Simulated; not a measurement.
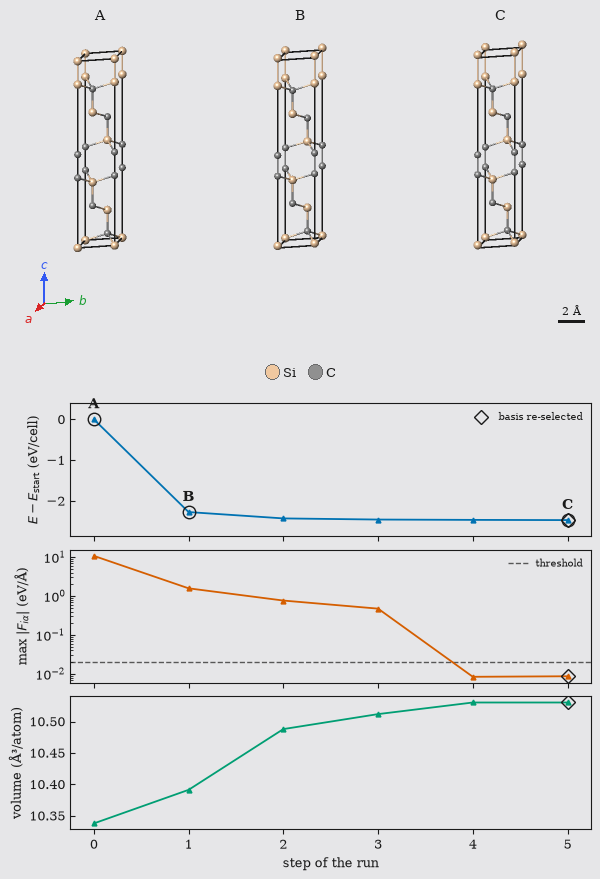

Frames of a relaxation of an interface cell of composition SiC, marked on the history of the run. The picture is a ball-and-stick view of the cell of the calculation, seen slightly off an axis.

Case: antiphase boundary on (1 1 1), species swapped.

These are results of an electronic-structure code, DFT PBEsol, scalar-relativistic, plane waves, PAW, not measurements.

The input:
```yaml
crystal:
  lattice:
    - [3.0807515649, 0.0, 0.0]
    - [-1.5403757825, 2.668009118, 0.0]
    - [0.0, 0.0, 15.0925387168]
  atoms:
    - { symbol: Si, position: [0.0, 0.0, 0.0] }
    - { symbol: C, position: [0.6666666667, 0.3333333333, 0.2083333333] }
    - { symbol: C, position: [0.3333333333, 0.6666666667, 0.0416666667] }
    - { symbol: Si, position: [0.3333333333, 0.6666666667, 0.1666666667] }
    - { symbol: Si, position: [0.6666666667, 0.3333333333, 0.3333333333] }
    - { symbol: C, position: [0.0, 0.0, 0.375] }
    - { symbol: C, position: [1.0, 0.0, 0.5] }
    - { symbol: Si, position: [0.6666666667, 0.3333333333, 0.7083333333] }
    - { symbol: Si, position: [0.3333333333, 0.6666666667, 0.5416666667] }
    - { symbol: C, position: [0.3333333333, 0.6666666667, 0.6666666667] }
    - { symbol: C, position: [0.6666666667, 0.3333333333, 0.8333333333] }
    - { symbol: Si, position: [0.0, 0.0, 0.875] }
basis:
  ecutwfc: 420
kpoints:
  mp_grid: { grid: [12, 12, 2] }
hamiltonian:
  xc: pbesol
scf:
  occupations: { method: gaussian, width: 0.05 }
output:
  forces: true
  stress: true
  eigenvalues: true
  populations: true
relax:
  adjacent_minimum: "off"
  f_tol: 0.02
  max_steps: 45
  cell: { fix: [a, b, alpha, beta, gamma], stress_tol: 0.1 }
```

Command:
```bash
dft run input.yaml --threads 2 --pin off --max-ram 5120MiB --backend cpu --events-out ev --progress --plain --runs-dir out
```

What happens along the run?

Answer. After 4 accepted moves (5 points after the start) the energy has fallen by 2.472 eV per cell of the calculation. The largest force component goes from 11 to 0.0087 eV/Å. The pressure goes from 8.58 to 0.29 GPa. At 1 point the geometry stayed and the basis and grid were re-selected for the new cell (energy shift of 5.0 meV per cell of the calculation at most each time). The largest moves relative to the cell, 0.23 Å, are those of Si1, C3, C11 and Si12. C11 goes along −c. Largest moves by element: C 0.23 Å, Si 0.23 Å. The drawn cell changes as follows: a = b unchanged at 3.081 Å, c 15.093 → 15.374 Å (+1.9 %); the volume changes by +1.9 %. Among the contacts that change: Si1–Si12 1.887 → 2.381 Å, C6–C7 1.887 → 1.607 Å, C7–Si9 1.887 → 1.895 Å, C11–Si12 1.887 → 1.891 Å. Cost: 89 s on 2 threads of Intel(R) Xeon(R) Processor @ 2.50GHz (Skylake/Cascade Lake) (shared host), peak memory 0.52 GiB. Energy changes below include the shifts from bases selected anew. From step 0 to 1: C atoms move most (0.19 Å), volume +0.5 %, energy −2.275 eV per cell of the calculation. From step 1 to 5: Si atoms move most (0.06 Å), volume +1.3 %, energy −0.197 eV per cell of the calculation.
